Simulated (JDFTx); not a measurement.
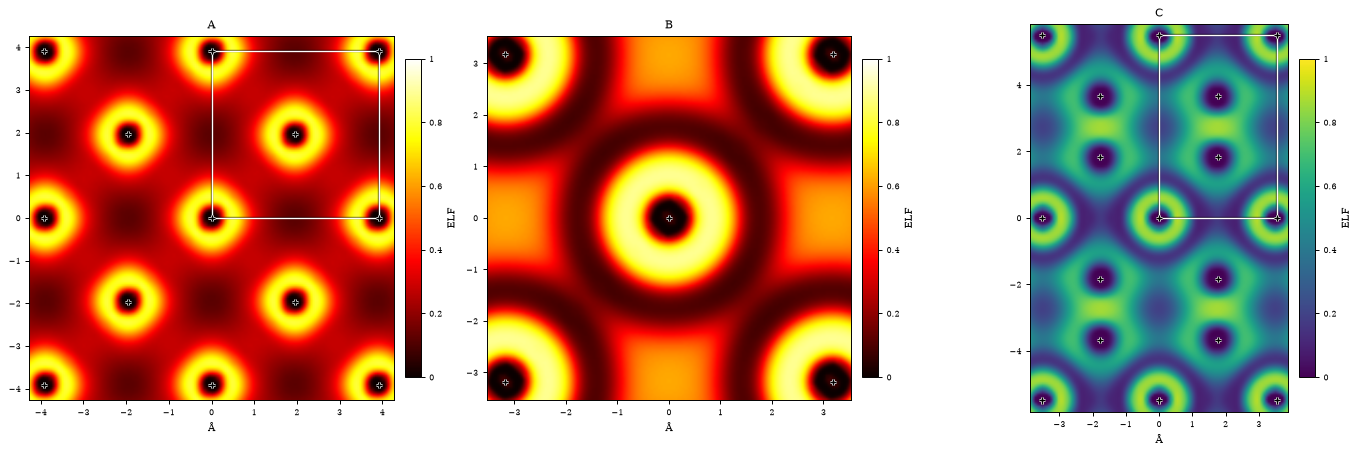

The ELF of 3 systems, each on a plane through atoms (crosses mark nuclei in the plane).

All numbers below come from JDFTx, Kohn-Sham DFT of a periodic cell, PBE, PseudoDojo-SR-PBE-0.5-standard.

System 1: Ba, the (100) plane of the conventional cell. Space group Fm-3m; a structure from a database of computed crystals, not necessarily the ambient phase.

```
Ba
1.0
     6.37795    0.00000    0.00000
     0.00000    6.37795    0.00000
     0.00000    0.00000    6.37795
Ba
4
Direct
  0.00000 0.00000 0.00000
  0.50000 0.50000 0.00000
  0.50000 0.00000 0.50000
  0.00000 0.50000 0.50000
```

System 2: ZrB₂, the (110) plane of the conventional cell. Space group P6/mmm.

```yaml
crystal:
  lattice:
    - [3.17000, 0.00000, 0.00000]
    - [-1.58500, 2.74530, 0.00000]
    - [0.00000, 0.00000, 3.53300]
  atoms:
    - { symbol: Zr, position: [0.00000, 0.00000, 0.00000] }
    - { symbol: B, position: [0.66667, 0.33333, 0.50000] }
    - { symbol: B, position: [0.33333, 0.66667, 0.50000] }
```

System 3: Pt, the (010) plane of the conventional cell. Space group Fm-3m; computed pressure about 10 GPa in this cell.

> Match each panel to its system.

Panel A is system 3, Pt: the plane holds Pt. Pt–Pt (2.77 Å): the ELF is about 0.30 at the midpoint (no shared electron pair shows on this line). Panel B is system 1, Ba: the plane holds Ba. Ba–Ba (4.51 Å): the ELF is about 0.15 at the midpoint: no shared electron pair shows on this line. Panel C is system 2, ZrB₂: the plane holds Zr and B. B–B (1.83 Å): the ELF peaks at about 0.85 between the atoms.

Wall-clock times: PBE single point, 23 s; PBE equation of state (2 runs), 18 s to 1.8 min each. They ran on one thread of various Arm Neoverse and Intel Xeon processors. Launch command of the longest: `jdftx -c 1 -i ZrB2.in -o ZrB2.out`. Each time covers all that its run computed. The hosts were shared with other jobs, which can slow a run.
